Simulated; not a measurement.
**Ti2Co: single-point calculation (part 2 of 2)**

Ti2Co (Fd-3m, 6 atoms in the cell); DFT r2SCAN, scalar-relativistic, plane waves, PAW, spin-polarised; cutoff 500 eV, 10×10×10 k-mesh, Gaussian smearing of 0.1 eV, collinear spins. The structure derives from an entry of the Crystallography Open Database. It belongs to a series of runs on one base structure; here: equal strain along all axes, cell held, atoms relaxed: -1.0 %.

Geometry of the input (Å; fractional positions):
```
0.0000  3.5288  3.5288
3.5288  0.0000  3.5288
3.5288  3.5288  0.0000
Ti 0.1250  0.1250  0.1250
Ti 0.6250  0.1250  0.1250
Ti 0.1250  0.1250  0.6250
Ti 0.1250  0.6250  0.1250
Co 0.5000  0.5000  0.5000
Co 0.7500  0.7500  0.7500
```

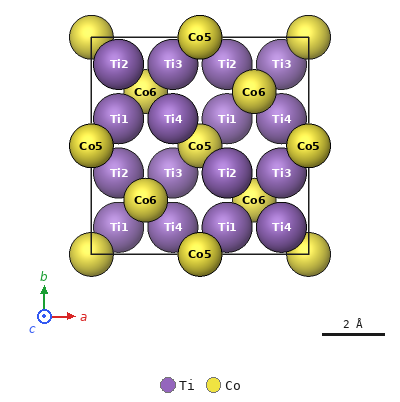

**Figure 1.** The structure (spheres-only view of the cell 4 times as large as that of the calculation, set on its symmetry axes, along the c axis; atoms are numbered from 1 in the order of the input). An atom can appear more than once, as a periodic image.

What the program printed, continued
```
SCF iter   1: F=—  HF=-20274.994663 eV  |F-HF|=—  |Δ(HF+E_count)|=         —  Δρ=4.46e-2 (↑3.43e-2 ↓4.46e-2)  dr2=4.17e0  dr2_τ=5.75e-2  dr2_m=2.17e-1  M=4.547 μB ∫|m|=5.071 μB  β_m=1.00  ethr=3.10e-3  ⟨swp⟩=4.4  Hψ=15448  notcnv=0
Mixer restart at iter 1: flushing history
preconditioner: auto → Kerker (q_TF=auto, 2.697 Å⁻¹)  [metal: Δε(μ)=0.004 eV  Ē_g=4.426 eV  σ=0.100 eV  W_gap=0.02  n_scr=26 (ndim 8)  ℏωp=23.1 eV  f_vac=0.000  D(μ)=7.32/eV (n_scr^D=88)]
spin=Collinear: Kerker preconditioning applied to the charge; magnetization (m = ρ↑ − ρ↓) channel mixes plain (no charge-response kernel on spin).
SCF iter   2: F=—  HF=-20275.441780 eV  |F-HF|=—  |Δ(HF+E_count)|=   4.47e-1  Δρ=1.89e-2 (↑1.70e-2 ↓1.89e-2)  dr2=1.11e0  dr2_τ=1.41e-2  dr2_m=2.93e-2  M=4.522 μB ∫|m|=5.508 μB  β_m=1.00  ethr=3.10e-3  ⟨swp⟩=2.0  Hψ=7902  notcnv=0  defer=430  κ⁻¹=1.0e0(r=1)
SCF iter   3: F=—  HF=-20276.566225 eV  |F-HF|=—  |Δ(HF+E_count)|=    1.12e0  Δρ=1.23e-2 (↑1.07e-2 ↓1.23e-2)  dr2=5.01e-1  dr2_τ=3.70e-3  dr2_m=3.53e-3  M=4.596 μB ∫|m|=5.815 μB  β_m=1.00  ethr=1.36e-3  ⟨swp⟩=2.5  Hψ=7074  notcnv=0  defer=430  κ⁻¹=5.6e-2(r=2)
SCF iter   4: F=—  HF=-20277.464133 eV  |F-HF|=—  |Δ(HF+E_count)|=   8.98e-1  Δρ=7.74e-3 (↑5.32e-3 ↓7.74e-3)  dr2=1.43e-1  dr2_τ=1.22e-3  dr2_m=2.33e-3  M=4.686 μB ∫|m|=6.012 μB  β_m=1.00  ethr=6.11e-4  ⟨swp⟩=2.7  Hψ=8181  notcnv=0  defer=431  κ⁻¹=1.3e-2(r=3)
SCF iter   5: F=—  HF=-20277.608711 eV  |F-HF|=—  |Δ(HF+E_count)|=         —  Δρ=6.47e-3 (↑3.23e-3 ↓6.47e-3)  dr2=4.52e-2  dr2_τ=4.99e-4  dr2_m=8.92e-3  M=4.775 μB ∫|m|=5.981 μB  β_m=1.00  ethr=1.75e-4  ⟨swp⟩=2.0  Hψ=8887  notcnv=0  defer=457
Mixer restart at iter 5: flushing history
SCF iter   6: F=—  HF=-20277.608631 eV  |F-HF|=—  |Δ(HF+E_count)|=   8.00e-5  Δρ=4.33e-3 (↑2.16e-3 ↓4.33e-3)  dr2=2.81e-2  dr2_τ=3.19e-4  dr2_m=2.35e-3  M=4.781 μB ∫|m|=5.971 μB  β_m=1.00  ethr=5.51e-5  ⟨swp⟩=1.1  Hψ=5097  notcnv=0  defer=455  κ⁻¹=1.0e0(r=1)
SCF iter   7: F=—  HF=-20277.612565 eV  |F-HF|=—  |Δ(HF+E_count)|=   3.93e-3  Δρ=1.38e-3 (↑1.38e-3 ↓1.28e-3)  dr2=6.90e-3  dr2_τ=3.49e-5  dr2_m=8.60e-5  M=4.766 μB ∫|m|=5.937 μB  β_m=1.00  ethr=3.43e-5  ⟨swp⟩=2.0  Hψ=6440  notcnv=0  defer=455  κ⁻¹=4.0e-2(r=2)
SCF iter   8: F=—  HF=-20277.615591 eV  |F-HF|=—  |Δ(HF+E_count)|=   3.03e-3  Δρ=8.82e-4 (↑8.46e-4 ↓8.82e-4)  dr2=1.39e-3  dr2_τ=4.41e-5  dr2_m=4.13e-6  M=4.737 μB ∫|m|=5.909 μB  β_m=1.00  ethr=8.41e-6  ⟨swp⟩=2.0  Hψ=6601  notcnv=0  defer=455  κ⁻¹=5.6e-3(r=3)
SCF iter   9: F=—  HF=-20277.616520 eV  |F-HF|=—  |Δ(HF+E_count)|=   9.29e-4  Δρ=6.07e-4 (↑6.07e-4 ↓3.78e-4)  dr2=3.37e-4  dr2_τ=8.35e-6  dr2_m=3.26e-5  M=4.731 μB ∫|m|=5.901 μB  β_m=1.00  ethr=1.69e-6  ⟨swp⟩=2.0  Hψ=9044  notcnv=0  defer=457  κ⁻¹=1.3e-3(r=4)
SCF iter  10: F=—  HF=-20277.616849 eV  |F-HF|=—  |Δ(HF+E_count)|=   3.29e-4  Δρ=5.87e-4 (↑1.40e-4 ↓5.87e-4)  dr2=3.11e-4  dr2_τ=2.92e-6  dr2_m=6.02e-5  M=4.740 μB ∫|m|=5.904 μB  β_m=1.00  ethr=4.11e-7  ⟨swp⟩=2.0  Hψ=8848  notcnv=0  defer=461  κ⁻¹=1.2e-3(r=5)
SCF iter  11: F=—  HF=-20277.616857 eV  |F-HF|=—  |Δ(HF+E_count)|=   8.14e-6  Δρ=4.60e-4 (↑1.35e-4 ↓4.60e-4)  dr2=1.84e-4  dr2_τ=2.11e-6  dr2_m=4.41e-5  M=4.743 μB ∫|m|=5.906 μB  β_m=1.00  ethr=3.80e-7  ⟨swp⟩=1.0  Hψ=5051  notcnv=0  defer=461  κ⁻¹=1.1e-4(r=6)
SCF iter  12: F=—  HF=-20277.616911 eV  |F-HF|=—  |Δ(HF+E_count)|=   5.37e-5  Δρ=1.14e-4 (↑1.14e-4 ↓6.72e-5)  dr2=2.97e-5  dr2_τ=2.41e-7  dr2_m=1.10e-6  M=4.740 μB ∫|m|=5.905 μB  β_m=1.00  ethr=2.25e-7  ⟨swp⟩=2.0  Hψ=7625  notcnv=0  defer=461  κ⁻¹=5.7e-6(r=7)
SCF iter  13: F=—  HF=-20277.616907 eV  |F-HF|=—  |Δ(HF+E_count)|=   3.90e-6  Δρ=1.10e-4 (↑5.72e-5 ↓1.10e-4)  dr2=7.70e-6  dr2_τ=1.63e-7  dr2_m=2.67e-6  M=4.740 μB ∫|m|=5.906 μB  β_m=1.00  ethr=3.63e-8  ⟨swp⟩=2.0  Hψ=6593  notcnv=0  defer=461  κ⁻¹=4.7e-6(r=8)
SCF iter  14: F=—  HF=-20277.616912 eV  |F-HF|=—  |Δ(HF+E_count)|=   4.81e-6  Δρ=2.30e-5 (↑2.30e-5 ↓2.26e-5)  dr2=4.58e-7  dr2_τ=2.15e-8  dr2_m=1.55e-7  M=4.738 μB ∫|m|=5.903 μB  β_m=1.00  ethr=9.39e-9  ⟨swp⟩=2.0  Hψ=7854  notcnv=0  defer=461  κ⁻¹=2.7e-6(r=8)
SCF iter  15: F=—  HF=-20277.616913 eV  |F-HF|=—  |Δ(HF+E_count)|=   1.12e-6  Δρ=1.65e-5 (↑8.06e-6 ↓1.65e-5)  dr2=2.80e-7  dr2_τ=3.51e-9  dr2_m=2.49e-8  M=4.738 μB ∫|m|=5.903 μB  β_m=1.00  ethr=5.59e-10  ⟨swp⟩=2.0  Hψ=8871  notcnv=0  defer=461  κ⁻¹=1.7e-5(r=8)
SCF iter  16: F=—  HF=-20277.616913 eV  |F-HF|=—  |Δ(HF+E_count)|=   3.02e-7  Δρ=1.40e-5 (↑7.27e-6 ↓1.40e-5)  dr2=2.89e-7  dr2_τ=1.38e-9  dr2_m=1.21e-8  M=4.739 μB ∫|m|=5.904 μB  β_m=1.00  ethr=3.42e-10  ⟨swp⟩=2.5  Hψ=7942  notcnv=0  defer=461  κ⁻¹=5.7e-6(r=8)
SCF iter  17: F=—  HF=-20277.616913 eV  |F-HF|=—  |Δ(HF+E_count)|=   2.28e-9  Δρ=1.97e-6 (↑1.97e-6 ↓1.70e-6)  dr2=4.20e-9  dr2_τ=1.33e-10  dr2_m=1.37e-9  M=4.739 μB ∫|m|=5.904 μB  β_m=1.00  ethr=3.42e-10  ⟨swp⟩=2.0  Hψ=6589  notcnv=0  defer=461  κ⁻¹=3.1e-6(r=8)
SCF iter  18: F=—  HF=-20277.616913 eV  |F-HF|=—  |Δ(HF+E_count)|=   9.08e-9  Δρ=2.20e-6 (↑1.18e-6 ↓2.20e-6)  dr2=4.73e-9  dr2_τ=6.94e-11  dr2_m=1.13e-9  M=4.739 μB ∫|m|=5.904 μB  β_m=1.00  ethr=5.13e-12  ⟨swp⟩=2.0  Hψ=8661  notcnv=0  defer=461  κ⁻¹=2.2e-6(r=8)
SCF iter  19: F=-20277.616913 eV  HF=-20277.616913 eV  |F-HF|=6.95e-9  |Δ(HF+E_count)|=   1.06e-8  Δρ=2.86e-6 (↑1.13e-6 ↓2.86e-6)  dr2=1.14e-8  dr2_τ=7.83e-11  dr2_m=7.68e-10  M=4.739 μB ∫|m|=5.904 μB  ethr=5.13e-12  ⟨swp⟩=10.9  Hψ=30248  notcnv=0
SCF 1 converged in 19 iterations: F = -20277.616913 eV  dr2 = 1.14e-8
  greatest PAW one-centre occupation: 1.004 electrons in one spin orbital (limit 2), on the Co atom at site 5 (counted from 0), in its partial waves of l = 1
this state was not tested for a lower state beside it, because the mixer in use, unlike msr1, does not test its closes by its own steps (another_mixer; see scf.mixing.algorithm and scf.lower_state_search)
SCF converged after 19 iterations
Magnetization: 4.7389 μB (43.3694 up, 38.6306 down)
Absolute magnetization: 5.9198 μB (∫|ρ↑−ρ↓|, with the PAW one-centre terms)
Spin contamination: 0.5536 ħ² per cell (⟨S²⟩ above its minimum at these occupations)
Per-site moments (μB) at R_I (Å): [(0.37024150261706407, 1.0292902220385982), (0.37024150261706357, 1.0292902220385982), (0.3702415026170639, 1.0292902220385982), (0.37024150261706384, 1.0292902220385982), (1.7116171714296837, 1.2069497697204996), (1.7116171714296835, 1.2069497697204996)]
Free energy (F): -20277.616913 eV
Harris-Foulkes:  -20277.616913 eV  (|F-HF|=6.95e-9)
Internal energy: -20277.594621 eV  (E = F + TS)
E sigma→0 (E₀):  -20277.605767 eV
Entropy (-TS):   -0.022293 eV (-3.715 meV/atom)
Fermi energy:    14.849531 eV
--- Per-component energies (eV) ---
  E_band       = -1247.822052
  E_kinetic    = 2009.901068
  E_local      = -9649.703902  (includes V_loc(G=0)·N_el)
  E_nonlocal   = 948.656345
  E_hartree    = 4056.018760
  E_xc         = -687.821214
  E_vxc        = -993.271736  (∫ρ·V_xc dr)
  E_paw        = -7279.178547  (= ΣΔE_a)
  E_vpaw       = -1742.072401  (= ΣTr[D̂ρ^β])
  E_aug_tail   = 0.000457  (compensation charges beyond the density's cutoff)
  E_vtau       = 66.639295  (kinetic-family band-sum trace: ∫τ·v_τ [+ j·A + Jᵃ·Aᵃ] dr)
  E_ewald      = -9673.863347
  E_core_change = -1.604241  (= ΣΔE_core)
  E_smearing   = -0.022293  (= −TS)
  E_closure    = 0.000000  (closes the sum)
  Σ components = -20277.616913   (vs F -20277.616913, Δ=0.00e0)
--- Forces (eV/Å), atoms counted from 1 ---
  atom   1  Ti     0.00000000    -0.00000000    -0.00000000
  atom   2  Ti     0.00000000     0.00000000    -0.00000000
  atom   3  Ti     0.00000000    -0.00000000    -0.00000000
  atom   4  Ti     0.00000000    -0.00000000    -0.00000000
  atom   5  Co     0.00000000    -0.00000000     0.00000000
  atom   6  Co    -0.00000000    -0.00000000     0.00000000
  max |Σ_I F_I| component: 1.45e-18 eV/Å
--- Stress (GPa, compression-positive) ---
        3.298624      -0.000000      -0.000000
        0.000000       3.298624       0.000000
       -0.000000      -0.000000       3.298624
  P = ⅓ Tr σ = 3.2986 GPa (32.986 kbar)
--- Band table (eV; the first three rows and the last of 94) ---
  k-point 0 ↑: bands = ["-84.9490", "-84.9473", "-46.7359", "-46.7359", "-46.7359", "-46.7276", "-46.7276", "-46.7276", "-44.2146", "-43.7502", "-43.7502", "-43.7502", "-20.8195", "-19.7329", "-19.7329", "-19.7329", "-19.3890", "-19.3890", "-18.6276", "-18.6276", "-18.6276", "-18.4811", "-18.4811", "-18.4811", "8.0382", "10.6139", "11.4404", "11.4404", "11.4404", "12.1950", "12.1950", "12.1950", "12.2081", "12.2081", "12.6186", "12.6186", "12.6186", "12.7777", "12.7777", "13.7896", "13.7896", "13.7896", "14.0757", "14.0757", "18.0429", "18.3354", "18.3354", "18.3354", "18.3367", "18.3367", "18.3367", "18.5979", "18.5979"]
  k-point 1 ↑: bands = ["-84.9490", "-84.9473", "-46.7359", "-46.7359", "-46.7358", "-46.7277", "-46.7275", "-46.7275", "-44.2064", "-43.7590", "-43.7502", "-43.7502", "-20.7864", "-19.7254", "-19.7176", "-19.7176", "-19.3819", "-19.3819", "-18.6463", "-18.6463", "-18.6276", "-18.5295", "-18.4874", "-18.4874", "8.1500", "10.6961", "11.4556", "11.4556", "11.4694", "12.0281", "12.1513", "12.1513", "12.2142", "12.2142", "12.7140", "12.7331", "12.7331", "12.7848", "12.7848", "13.7336", "13.8317", "13.8317", "14.1021", "14.1021", "17.7018", "17.8227", "17.8227", "17.9464", "18.3069", "18.3069", "18.3218", "18.5975", "18.5975"]
  k-point 2 ↑: bands = ["-84.9489", "-84.9474", "-46.7361", "-46.7361", "-46.7357", "-46.7279", "-46.7274", "-46.7274", "-44.1832", "-43.7839", "-43.7503", "-43.7503", "-20.6955", "-19.6993", "-19.6780", "-19.6780", "-19.3567", "-19.3567", "-18.7069", "-18.7069", "-18.6673", "-18.6274", "-18.4988", "-18.4988", "8.4766", "10.8929", "11.5002", "11.5002", "11.5195", "11.7978", "12.0734", "12.0734", "12.2317", "12.2317", "12.7821", "12.7821", "12.7930", "13.0194", "13.0194", "13.5897", "13.9129", "13.9129", "14.2418", "14.2418", "16.8205", "17.1535", "17.1535", "17.4095", "18.1321", "18.1321", "18.2866", "18.5690", "18.5690"]
  k-point 46 ↓: bands = ["-82.2318", "-82.2318", "-44.0640", "-44.0640", "-44.0561", "-44.0561", "-44.0491", "-44.0491", "-43.5075", "-43.5075", "-43.2812", "-43.2812", "-19.3493", "-19.3493", "-18.9730", "-18.9730", "-18.7087", "-18.7087", "-18.6845", "-18.6845", "-18.4067", "-18.4067", "-18.0904", "-18.0904", "10.8823", "10.8823", "12.0558", "12.0558", "13.2968", "13.2968", "13.3937", "13.3937", "13.9191", "13.9191", "14.0715", "14.0715", "14.0734", "14.0734", "15.0876", "15.0876", "15.1563", "15.1563", "16.1326", "16.1326", "16.4986", "16.4986", "16.7431", "16.7431", "17.4869", "17.4869", "17.6382", "17.6382", "18.5670"]
--- Löwdin populations: 6 sites ---
  site symbol       q [e]    m [muB]
     0     Ti     11.9545     0.3909
     1     Ti     11.9545     0.3909
     2     Ti     11.9545     0.3909
     3     Ti     11.9545     0.3909
     4     Co     16.6053     1.7090
     5     Co     16.6053     1.7090
  spilling = 0.011846 (of n_electrons = 82.000000)
```

File populations.tsv
```
# site	symbol	l	j	q_up	q_dn
# orbitals = lowdin
# n_electrons = 82.000000
# spilling = 0.011846
0	Ti	0_3S	-	0.944882	0.942506
0	Ti	0_4S	-	0.436795	0.471249
0	Ti	1_3P	-	2.984955	2.983677
0	Ti	2_3D	-	1.806063	1.384402
1	Ti	0_3S	-	0.944882	0.942506
1	Ti	0_4S	-	0.436795	0.471249
1	Ti	1_3P	-	2.984955	2.983677
1	Ti	2_3D	-	1.806063	1.384402
2	Ti	0_3S	-	0.944882	0.942506
2	Ti	0_4S	-	0.436795	0.471249
2	Ti	1_3P	-	2.984955	2.983677
2	Ti	2_3D	-	1.806063	1.384402
3	Ti	0_3S	-	0.944882	0.942506
3	Ti	0_4S	-	0.436795	0.471249
3	Ti	1_3P	-	2.984955	2.983677
3	Ti	2_3D	-	1.806063	1.384402
4	Co	0_3S	-	0.994074	0.994442
4	Co	0_4S	-	0.440364	0.443086
4	Co	1_3P	-	2.998625	2.998876
4	Co	2_3D	-	4.724053	3.011755
5	Co	0_3S	-	0.994074	0.994442
5	Co	0_4S	-	0.440364	0.443086
5	Co	1_3P	-	2.998625	2.998876
5	Co	2_3D	-	4.724053	3.011755
```

Summary

| quantity | value |
| --- | --- |
| outcome | converged |
| space group (tolerance 0.01 Å) | Fd-3m (227) |
| electrons treated | 82 |
| free energy | −20277.6169 eV |
| Fermi energy | 14.850 eV |
| gap on the k-point mesh | none (metallic) |
| net moment of the cell | 4.74 μB |
| integrated absolute moment | 5.92 μB |
| pressure | 3.30 GPa |
| largest force (length of the vector) | under 0.001 eV/Å |
| hardware | 1 thread of Intel Xeon @ 2.70GHz, 189 GiB of memory available, shared host |
| wall time | 2 min |
| peak memory | 0.97 GiB |

The electronic state found may not be the lowest one. Warnings of the run: no lower state was ruled out.
